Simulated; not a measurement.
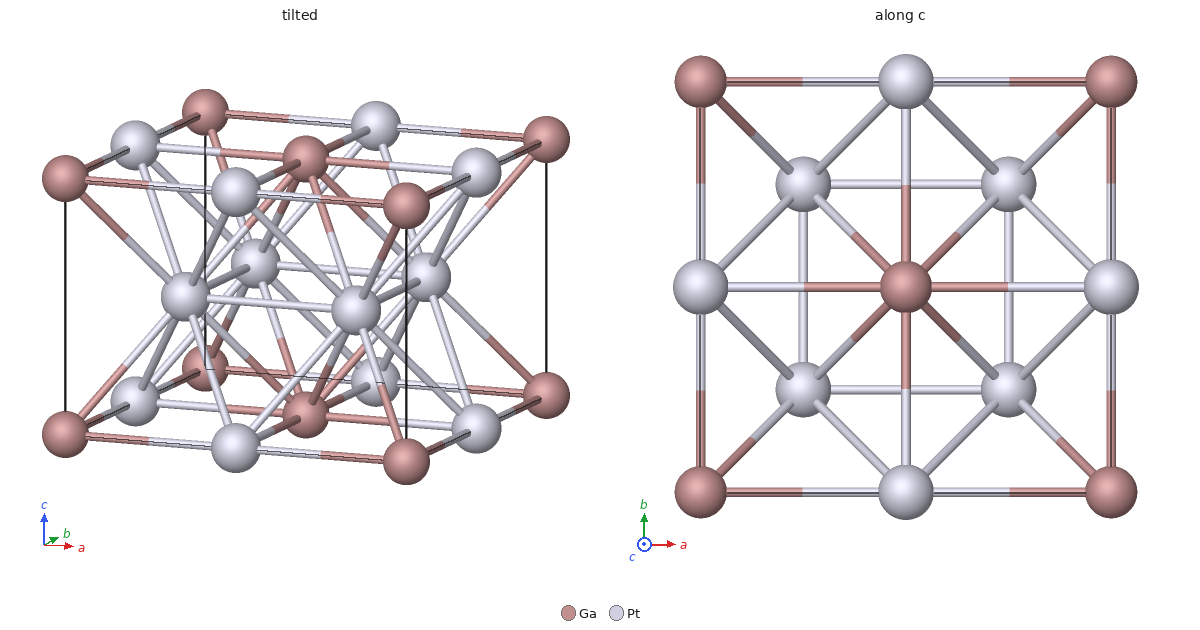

View slightly off an axis and along the c axis, drawn as a ball-and-stick model. Thin lines show the unit cell, with boundary atoms drawn in all their periodic places. Cell: a = 5.57 Å, b = 5.57 Å, c = 3.94 Å, α = 90.00°, β = 90.00°, γ = 90.00°.

Its origin is a structure listed in the Materials Project. Earlier steps of the study, as a rule a relaxation of our own, may have changed the cell and positions, so they can lie some per cent off the listed ones. The program was used for an electronic-structure calculation on it.

Give a description of the structure.

The solid is GaPt₃. Within 0.01 Å the space group is Pm-3m (No. 221), primitive cubic: Cu₃Au (L1₂) type. The cell has 8 atoms, namely 2 Ga, 6 Pt. Around each Ga lie twelve Pt in a cuboctahedral arrangement at about 2.8 Å. Pt bonds to eight Pt and four Ga in a cuboctahedral arrangement (about 2.8 Å to Pt, 2.8 Å to Ga). The bonds build a three-dimensional framework.

All computed values are from DFT PBE, scalar-relativistic, plane waves, PAW. Settings: 420 eV cutoff, an 8×8×10 k-point grid, Gaussian smearing of 0.1 eV, no spin polarisation.

What is the electronic character?

A metal: bands cross the Fermi level.

Predict the Bader charges.

Ga +0.93 e; Pt -0.31 e.

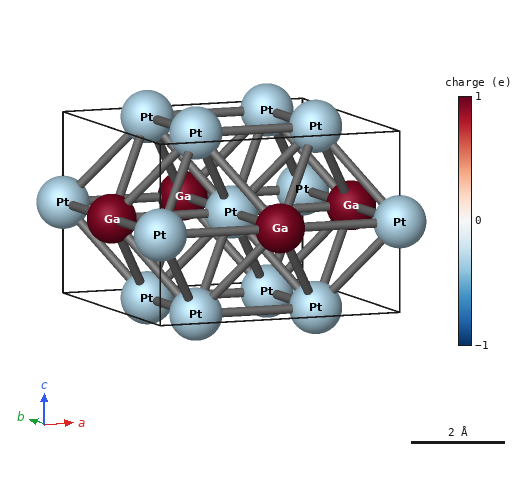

The atoms coloured by those charges. The run's cell of 8 atoms is drawn, so axes and origin can differ from the first picture.

Does the calculation find this structure at rest?

Yes. All forces vanish to within 0.01 eV/Å. The pressure is 0.0 GPa, close to zero.

Timing: the PBE single point behind this (8 atoms in its input) took 6.7 min of wall time on one thread of Intel Xeon at 2.5 GHz (Skylake/Cascade Lake), with a peak memory of 1.2 GiB. Launch command: `dft run input.yaml --threads 1 --pin off --max-ram 2560MiB --backend cpu --events-out ev --progress --plain --runs-dir out`. The host was shared, and the program was a development build.
